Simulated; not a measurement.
Cell and atoms:

```yaml
crystal:
  lattice:
    - [3.58138, 0.00000, 0.00000]
    - [0.00000, 3.58138, 0.00000]
    - [0.00000, 0.00000, 3.58138]
  atoms:
    - { symbol: Si, position: [0.00000, 0.00000, 0.00000] }
    - { symbol: Ni, position: [0.00000, 0.50000, 0.50000] }
    - { symbol: Ni, position: [0.50000, 0.00000, 0.50000] }
    - { symbol: Ni, position: [0.50000, 0.50000, 0.00000] }
```

> Give a crystallographic description of this input.

Its composition is SiNi3. It is primitive cubic, space group Pm-3m (No. 221). Type of structure: Cu₃Au (L1₂) type. Atoms per cell: 4 (1 Si, 3 Ni). Around each Si lie twelve Ni in a cuboctahedral arrangement at 2.53 Å. Ni is linked to eight Ni and four Si in a cuboctahedral arrangement (2.53 Å to Ni, 2.53 Å to Si). The bonds build a three-dimensional framework.

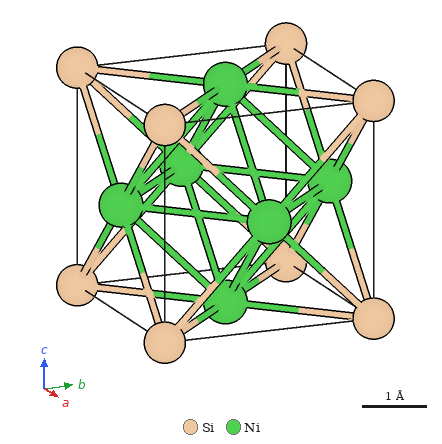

Structure drawing (ball-and-stick), viewed slightly off an axis. The edges of the conventional unit cell are marked. Colours: silicon light orange, nickel green.

The model was built from a structure as deposited in the Crystallography Open Database. Earlier steps of the study, as a rule a relaxation of our own, may have changed the cell and positions, so they can lie some per cent off the listed ones. It went into a calculation with the program.

At this level of theory the run's own cell isn't at rest (stretched, at -19 GPa), so its distances can differ from those at equilibrium, the more so the softer the solid.

The PBEsol single point behind this (4 atoms in its input) took 6.4 s (wall time) on 4 threads of Intel Xeon Platinum 8488C (Sapphire Rapids), with a peak memory of 0.56 GiB. Launch command: `dft run input.yaml --threads 4 --pin off --max-ram 7168MiB --backend cpu --events-out ev --progress --plain --runs-dir out`. The host was shared with other jobs. The program was a development build.
